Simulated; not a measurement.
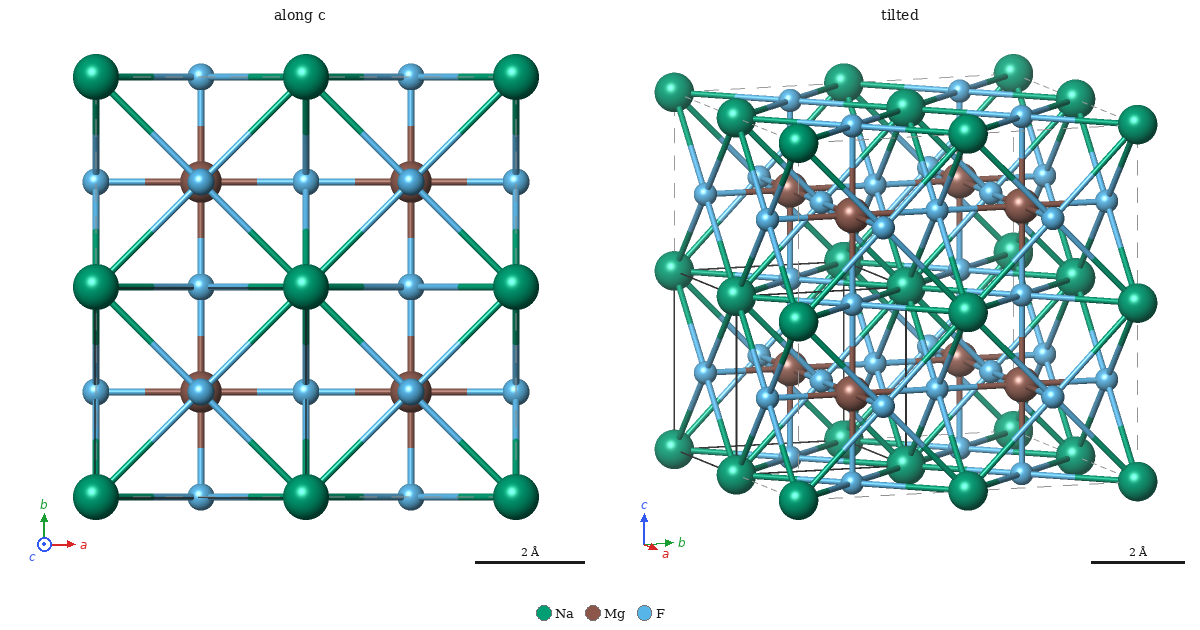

An orthographic ball-and-stick view of the structure, along the c axis and slightly off an axis. A 2×2×2 array of cells is drawn; the simulation cell has the solid edges.

Input used:
```yaml
crystal:
  lattice:
    - [3.8868830493, 0.0, 0.0]
    - [0.0, 3.8868830493, 0.0]
    - [0.0, 0.0, 3.8868830493]
  atoms:
    - { symbol: Na, position: [0.0, 0.0, 0.0] }
    - { symbol: Mg, position: [0.5, 0.5, 0.5] }
    - { symbol: F, position: [0.5, 0.5, 0.0] }
    - { symbol: F, position: [0.5, 0.0, 0.5] }
    - { symbol: F, position: [0.0, 0.5, 0.5] }
kpoints:
  mp_grid: { grid: [6, 6, 6] }
hamiltonian:
  xc: pbe
scf:
  occupations: { method: fixed }
dielectric: {}
```
Run as:
```sh
dft run input.yaml --threads 2 --pin off --max-ram 29491MiB --backend cpu --events-out ev --progress --plain --runs-dir out
```

Electronic-structure method: unnamed code, DFT, PBE, plane waves, PAW. Parameters: plane waves to 420 eV, the zone sampled with 6×6×6 points, no spin polarisation.

Q: Is the electronic structure metallic or gapped?

A: An insulator at this level, with a gap of 6.17 eV, indirect; the smallest direct gap is 6.62 eV.

Q: State the electronic part of the dielectric constant.

A: ε∞ averages 1.9.

The structure was taken from a structure listed in the Materials Project. Earlier steps of the study may have refined or changed the cell and positions. It was the input of a calculation with the program.

The run behind this (5 atoms in its input) took 6.5 s on 2 threads of AMD EPYC 7R13 (Zen 3), with a peak memory of 0.6 GiB. The host was shared, and the program was a development build.
